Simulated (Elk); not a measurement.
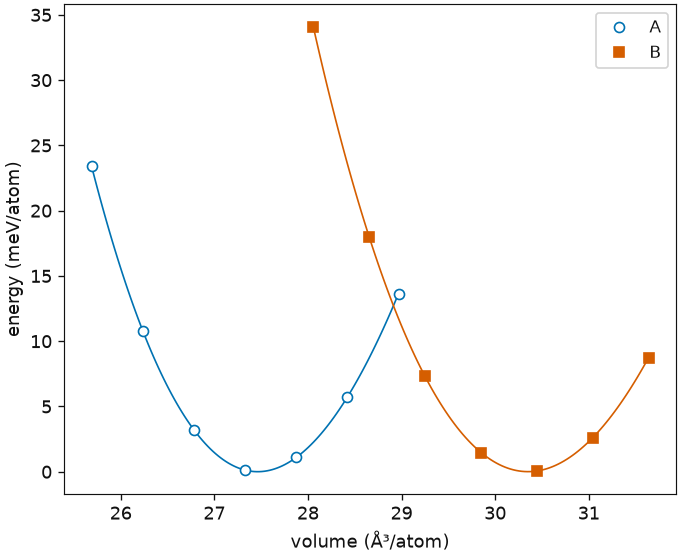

The figure compares two calculations of the energy against volume, each curve from its own zero. The first is for LuBi, space group Fm-3m (No. 225).

The cell holds 2 atoms.

Method: all-electron LAPW DFT, no spin polarisation; energies at scaled volumes of the given cell, shape and fractions fixed, counted from the fit's minimum, third-order Birch-Murnaghan fit (Elk 11.2.3 (patched build)). Level: PBE.

- k mesh: 8×8×8
- occupations: Fermi–Dirac
- smearing width: 0.05 eV
- potentials: APW+lo converged
- program settings: rgkmax 10

In the second, Lu is replaced by Sc on all its sites, which gives ScBi in the same structure.

Q: Which of A and B is the second calculation, and what did the change do?

A: A. The equilibrium volume falls from 30.35 to 27.46 Å³/atom (−10 %) and the bulk modulus rises from 55.0 to 58.2 GPa (+5.8 %).

For both, limits of the calculation: spin-orbit coupling left out, heavy elements.

V0 and the bulk modulus come from third-order Birch–Murnaghan fits.

Run times: of two timed runs behind this (PBE single point; inputs of 2 atoms), the shorter took 2.5 min of wall time and the longer 3.2 min, on 4 threads of Arm Neoverse V2. Launch command: `OMP_NUM_THREADS=4 elk`. The hosts were shared, so the times are rough.
